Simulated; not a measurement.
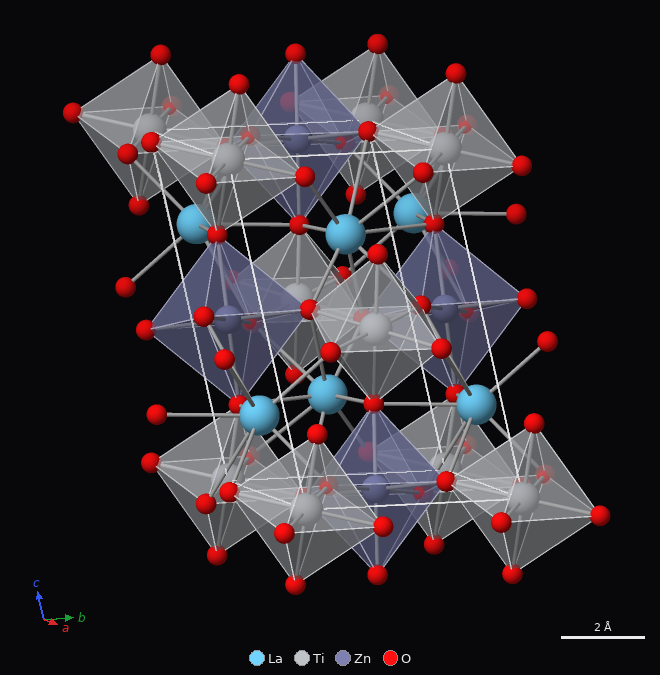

An orthographic polyhedral view of the structure, slightly off an axis. Thin lines show the conventional unit cell, with boundary atoms drawn in all their periodic places. Some neighbours outside the box are added.

La2TiZnO6, space group P2_1/c (No. 14), a = 5.568 Å, b = 5.630 Å, c = 9.650 Å, α = 90.00°, β = 125.18°, γ = 90.00°. The model was built from a structure listed in the Materials Project. Earlier steps of the study, as a rule a relaxation of our own, may have changed the cell and positions, so they can lie some per cent off the listed ones. The program was used for an electronic-structure calculation on it.

This one geometry was computed with an electronic-structure code (DFT, plane waves, PAW) at five levels of theory: PBE with spin-orbit coupling, PBE0, r2SCAN, HSE06 and PBE. It was relaxed beforehand with r2SCAN.

### Which level gives the highest pressure at this volume, and what does that say about its equilibrium volume?

Highest: PBE with spin-orbit coupling (3.5 GPa) and PBE (3.5 GPa), which points to the largest equilibrium volume. Lowest, with the smallest volume: PBE0 (-1.3 GPa) and HSE06 (-1.3 GPa). Levels within 0.5 GPa of each other can't be told apart.

### How does the band gap change with the level of theory?

PBE with spin-orbit coupling: a gap of 2.96 eV, indirect; PBE: a gap of 2.96 eV, indirect; r2SCAN: a gap of 3.36 eV, indirect; HSE06: a gap of 4.69 eV, direct; PBE0: a gap of 5.44 eV, direct.

### Collect the results in a table.

| level | cutoff (eV) | k-mesh of the run's cell | gap (eV) | pressure (GPa) |
| --- | --- | --- | --- | --- |
| PBE with spin-orbit coupling | 420 | 6×4×4 | 2.96 | 3.5 |
| PBE0 | 420 | 4×4×2 | 5.44 | -1.3 |
| r2SCAN | 500 | 6×4×4 | 3.36 | 0.0 |
| HSE06 | 420 | 4×4×2 | 4.69 | -1.3 |
| PBE | 420 | 6×4×4 | 2.96 | 3.5 |

Gaps are taken on the k-mesh, the band path or extra points of each run.

Run times: 5 timed runs behind this (inputs of 20 atoms) took 13 s to 3.6 min of wall time each (median 44 s), on one NVIDIA H100 GPU, with 2 threads of AMD EPYC 7R13 (Zen 3). Among them: r2SCAN single point, 13 s; PBE band structure, 44 s; HSE06 single point, 3.1 min; PBE0 single point, 3.6 min. This isn't a like-for-like benchmark. The hosts were shared with other jobs. The program was a development build.
